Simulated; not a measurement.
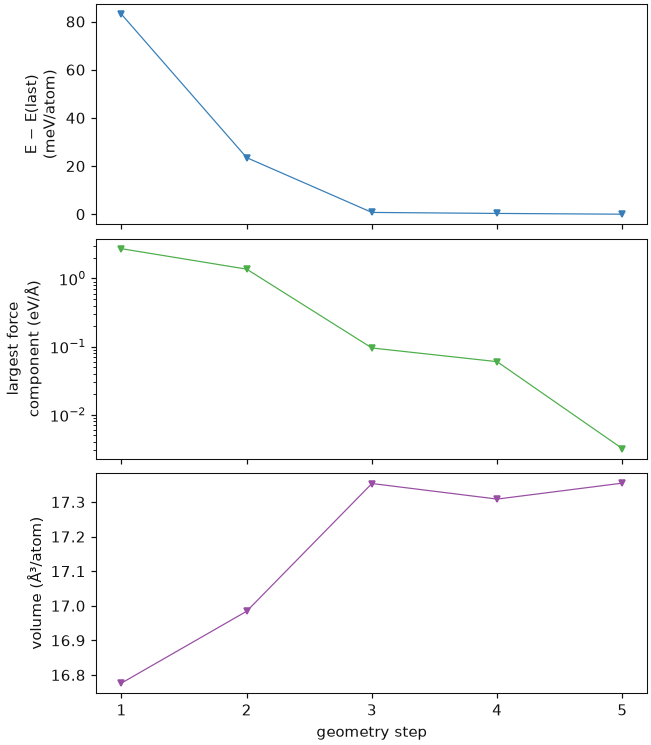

History of a geometry optimisation. The run: Al (interface cell, 20 atoms in the cell), by the program, DFT PBE, scalar-relativistic, plane waves, PAW; cutoff 420 eV, 10×10×2 k-mesh, Gaussian smearing of 0.1 eV. A closing SCF on a freshly chosen basis isn't drawn.

The optimisation met its thresholds at geometry 5, counting the start as the first. The energy fell by about 83 meV/atom from the first step to the last. The largest force component goes from about 2.7 eV/Å at the start to 3 × 10⁻³ eV/Å at the end. The volume grows from 16.78 to 17.35 Å³ per atom (+3.4 %).

Run time: a run of the PBE cell relaxation behind this took 2.1 min (wall time) on 4 threads of Arm Neoverse V1. Shared host; development build.
